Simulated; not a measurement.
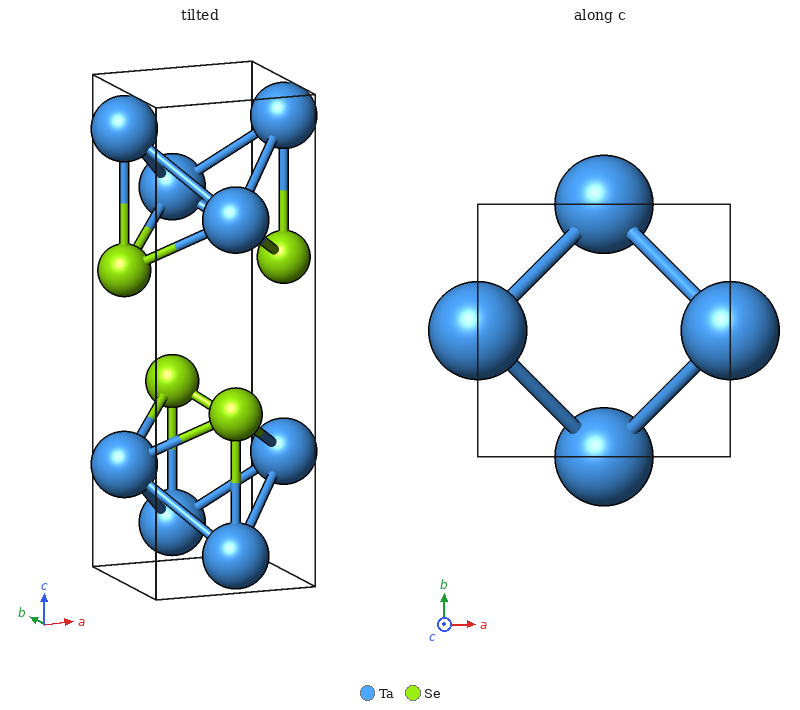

Crystal structure, ball-and-stick style, seen slightly off an axis and along the c axis. The lines enclose the conventional unit cell; boundary atoms appear with their images. Cell: a = 3.36 Å, b = 3.36 Å, c = 9.85 Å, α = 90.00°, β = 90.00°, γ = 90.00°.

Provenance: a structure as deposited in the Crystallography Open Database. Earlier steps of the study, as a rule a relaxation of our own, may have changed the cell and positions, so they can lie some per cent off the listed ones. It was run through an electronic-structure code as a DFT input.

> Summary of the structure:

The formula is Ta₂Se. Space group P4/nmm (No. 129), lattice primitive tetragonal. The cell has 6 atoms, namely 4 Ta, 2 Se. Taking every contact within bonding distance, one finds Ta 8 to 9 (mean 8.5) and Se 5. Some metal-metal contacts may not be counted.

Theory: DFT PBEsol, scalar-relativistic, plane waves, PAW. Numerical settings: 420 eV cutoff, a 10×10×4 grid in reciprocal space, Gaussian smearing of 0.1 eV, no spin polarisation.

> Is it conducting or gapped at this level?

No gap: in this calculation bands cross the Fermi level.

> What charge does Bader's analysis assign to each element?

Ta +0.24 to +0.64 e; Se -0.88 e.

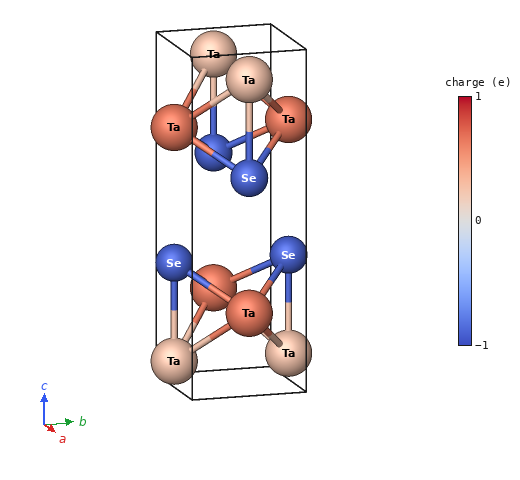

The atoms coloured by those charges. The run's cell of 6 atoms is drawn.

> Can this geometry be taken as optimised?

Yes. All forces vanish to within 0.01 eV/Å. The pressure is 0.0 GPa, close to zero.

Run time: a run of the PBEsol single point behind this (6 atoms in its input) took 75 s of wall time on 2 threads of Arm Neoverse V2, with a peak memory of 0.77 GiB. The command was `dft run input.yaml --threads 2 --pin off --max-ram 5120MiB --backend cpu --events-out ev --progress --plain --runs-dir out`. The host was shared, and the program was a development build.
